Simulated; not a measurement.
# Ti2O: 6 runs along one coordinate

System: Ti2O (P-3m1, 3 atoms in the cell).
Method: DFT PBE+U, scalar-relativistic, plane waves, PAW, PAW set soft_1, Ueff = 4 eV on Ti d, no spin polarisation.

The 6 runs differ only in the geometry, by a strain of the cell at fixed fractional positions. Against run 4, the strain is εxx = η and εyy = η. The structure derives from an entry of the Crystallography Open Database.

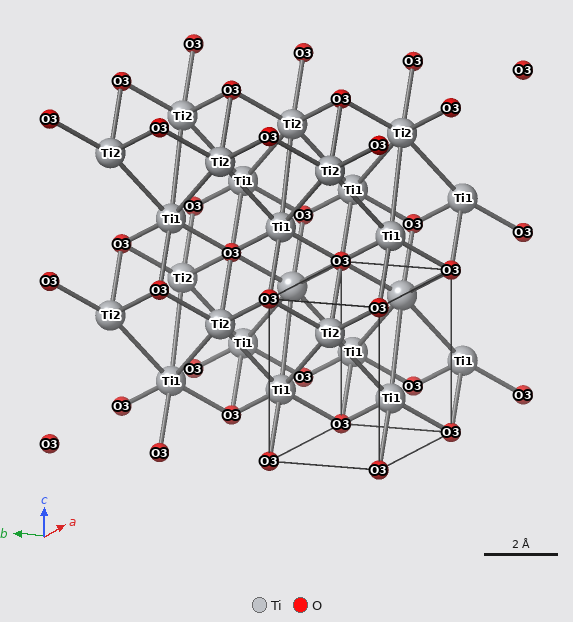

Figure 1. The structure of run 4 (ball-and-stick view of the cell of the calculation, repeated 2 × 3 × 2, seen at an oblique angle; atoms are numbered from 1 in the order of the input). An atom can appear more than once, as a periodic image.

## Input of run 4
```yaml
crystal:
  lattice:
    - [3.0637, 0.0, 0.0]
    - [-1.53185, 2.6532420296, 0.0]
    - [0.0, 0.0, 4.9689]
  atoms:
    - { symbol: Ti, position: [0.6666666667, 0.3333333333, 0.2688408498] }
    - { symbol: Ti, position: [0.3333333333, 0.6666666667, 0.7311591502] }
    - { symbol: O, position: [0.0, 0.0, 0.0] }
basis:
  ecutwfc: 520.0
kpoints:
  mp_grid: { grid: [15, 15, 8] }
hamiltonian:
  xc: pbe
  pseudopotentials: { kind: paw, paw: { folder: soft_1 } }
  hubbard: { sites: [{ species: Ti, l: d, u_eff: 4.0 }] }
scf:
  occupations: { method: gaussian, width: 0.15 }
output:
  forces: true
  stress: true
  eigenvalues: true
```

Command:
```bash
dft run input.yaml --threads 2 --pin off --max-ram 4096MiB --backend cpu --events-out ev --progress --plain --runs-dir out
```

Lattice vectors (Å) and fractional positions of run 4:
```
   3.063700    0.000000    0.000000
  -1.531850    2.653242    0.000000
   0.000000    0.000000    4.968900
Ti  0.666667  0.333333  0.268841
Ti  0.333333  0.666667  0.731159
O   0.000000  0.000000  0.000000
```

Run 2 differs from it as follows:
```diff
-    - [3.0637, 0.0, 0.0]
-    - [-1.53185, 2.6532420296, 0.0]
+    - [2.8541, 0.0, 0.0]
+    - [-1.42705, 2.4717231049, 0.0]
```

## Results, with one run withheld

```csv
run,strain parameter η (%),"free energy per atom, from the lowest run given (meV)",pressure (GPa)
1,−9.1197,155.17,29.18
2,−6.8414,?,?
3,−4.5598,0.00,5.70
4,0.0000,8.87,−9.17
5,2.2783,59.15,−14.23
6,4.5598,133.22,−18.08
```

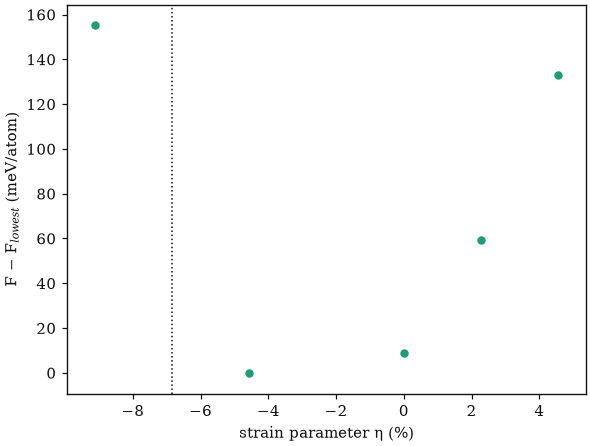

Figure 2. Free energy per atom of the runs given; the dotted line marks run 2.

What should run 2 give?

A cubic polynomial in the coordinate, fitted to the 5 runs given, misses them by at most 0.22 meV per atom. With x = η + 1.3683, it reads F = −8.2587 + 8.2419 x + 3.1317 x² − 0.084024 x³ (meV per atom). At run 2 it gives 54.22 meV per atom, and the run itself gives 53.64. The fit has its minimum at η = −2.6210 %. The fit misses that run by 0.58 meV per atom.

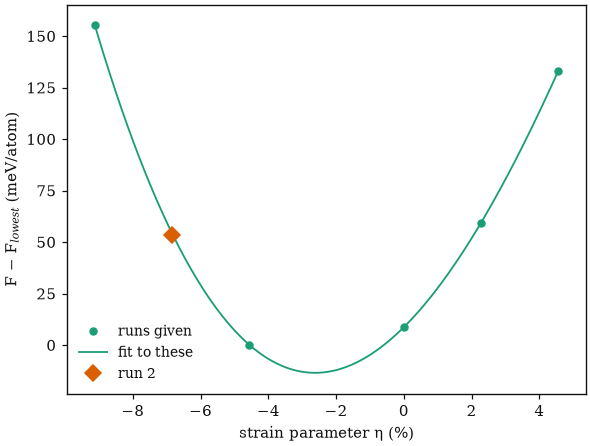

Figure 3. The fit and the withheld run.

## Output, shortened to warnings, some set-up lines, iterations and results (run 2)
```
Basis set: ecut = 520 eV, 931 PW (Γ), exchange–correlation on 48×48×80 points (8 copies of the dense FFT grid, shifted against one another)
Symmetry: 12 space group operations
k-points: 192 of 1800
Initial density: superposition of atomic densities (chi_scale 0.1, normalization cell, long waves of neutral atoms under a Hubbard term (reshape's long-wave potential 0.19 eV rms, cloud 2.26 Å wide))
[...]
SCF iter   1: F=—  HF=-5564.510073 eV  |F-HF|=—  |Δ(HF+E_count)|=         —  Δρ=1.40e-1  dr2=1.61e1  ethr=3.10e-3  ⟨swp⟩=3.8  Hψ=13923  notcnv=0
SCF iter   2: F=—  HF=-5562.568145 eV  |F-HF|=—  |Δ(HF+E_count)|=    1.94e0  Δρ=5.90e-2  dr2=4.15e0  ethr=3.10e-3  ⟨swp⟩=2.5  Hψ=7488  notcnv=0
SCF iter   3: F=—  HF=-5561.948599 eV  |F-HF|=—  |Δ(HF+E_count)|=   6.20e-1  Δρ=3.36e-2  dr2=1.85e0  ethr=3.10e-3  ⟨swp⟩=2.0  Hψ=7030  notcnv=0
SCF iter   4: F=—  HF=-5561.470591 eV  |F-HF|=—  |Δ(HF+E_count)|=   4.78e-1  Δρ=1.07e-2  dr2=9.90e-2  ethr=3.10e-3  ⟨swp⟩=2.8  Hψ=5933  notcnv=0
SCF iter   5: F=—  HF=-5561.455530 eV  |F-HF|=—  |Δ(HF+E_count)|=   1.51e-2  Δρ=4.07e-3  dr2=4.35e-3  ethr=3.30e-4  ⟨swp⟩=2.0  Hψ=5932  notcnv=0
SCF iter   6: F=—  HF=-5561.456845 eV  |F-HF|=—  |Δ(HF+E_count)|=   1.32e-3  Δρ=1.24e-3  dr2=3.72e-4  ethr=1.45e-5  ⟨swp⟩=2.0  Hψ=4792  notcnv=0
SCF iter   7: F=—  HF=-5561.457022 eV  |F-HF|=—  |Δ(HF+E_count)|=   1.77e-4  Δρ=4.82e-4  dr2=5.17e-5  ethr=1.24e-6  ⟨swp⟩=2.1  Hψ=5213  notcnv=0
SCF iter   8: F=—  HF=-5561.457041 eV  |F-HF|=—  |Δ(HF+E_count)|=   1.93e-5  Δρ=1.20e-4  dr2=4.19e-6  ethr=1.72e-7  ⟨swp⟩=2.1  Hψ=6311  notcnv=0
SCF iter   9: F=—  HF=-5561.457042 eV  |F-HF|=—  |Δ(HF+E_count)|=   2.65e-7  Δρ=4.27e-5  dr2=6.48e-7  ethr=1.40e-8  ⟨swp⟩=3.0  Hψ=6586  notcnv=0
SCF iter  10: F=-5561.457042 eV  HF=-5561.457042 eV  |F-HF|=1.88e-8  |Δ(HF+E_count)|=   9.00e-8  Δρ=1.15e-5  dr2=3.16e-8  ethr=3.33e-10  ⟨swp⟩=3.9  Hψ=17271  notcnv=0
SCF 1 converged in 10 iterations: F = -5561.457042 eV  dr2 = 3.16e-8
SCF converged after 10 iterations
Free energy (F): -5561.457042 eV
Harris-Foulkes:  -5561.457042 eV  (|F-HF|=1.88e-8)
Internal energy: -5561.439955 eV  (E = F + TS)
E sigma→0 (E₀):  -5561.448498 eV
Entropy (-TS):   -0.017087 eV (-5.696 meV/atom)
Fermi energy:    16.435199 eV
--- Per-component energies (eV) ---
  E_band       = -242.412736
  E_kinetic    = 734.630924
  E_local      = -1817.858908  (includes V_loc(G=0)·N_el)
  E_nonlocal   = 172.813810
  E_hartree    = 719.507042
  E_xc         = -306.540029
  E_vxc        = -385.959049  (∫ρ·V_xc dr)
  E_hubbard    = 8.002112  (on-site DFT+U / exact-exchange correction)
  E_vhub       = 4.688253  (the Hubbard potential's part of the band-sum identity)
  E_paw        = -2246.539586  (= ΣΔE_a)
  E_vpaw       = -389.739059  (= ΣTr[D̂ρ^β])
  E_aug_tail   = 0.000164  (compensation charges beyond the density's cutoff)
  E_ewald      = -2825.455483
  E_smearing   = -0.017087  (= −TS)
  E_closure    = 0.000000  (closes the sum)
  Σ components = -5561.457042   (vs F -5561.457042, Δ=0.00e0)
--- Forces (eV/Å), atoms counted from 1 ---
  atom   1  Ti     0.00000000     0.00000000     0.45848607
  atom   2  Ti    -0.00000000    -0.00000000    -0.45848607
  atom   3  O      0.00000000    -0.00000000     0.00000000
  max |Σ_I F_I| component: 2.31e-18 eV/Å
--- Stress (GPa, compression-positive) ---
       21.395257      -0.000000      -0.000000
       -0.000000      21.395257       0.000000
       -0.000000       0.000000       5.732290
  P = ⅓ Tr σ = 16.1743 GPa (161.743 kbar)
Occupation matrices written to [file]
```

Cost: 6 timed runs behind this (PBE+U single point; inputs of 3 atoms) needed 15 to 18 s of wall time each (median 16 s), on 2 threads of Arm Neoverse N1. The hosts were shared, and the program was a development build.
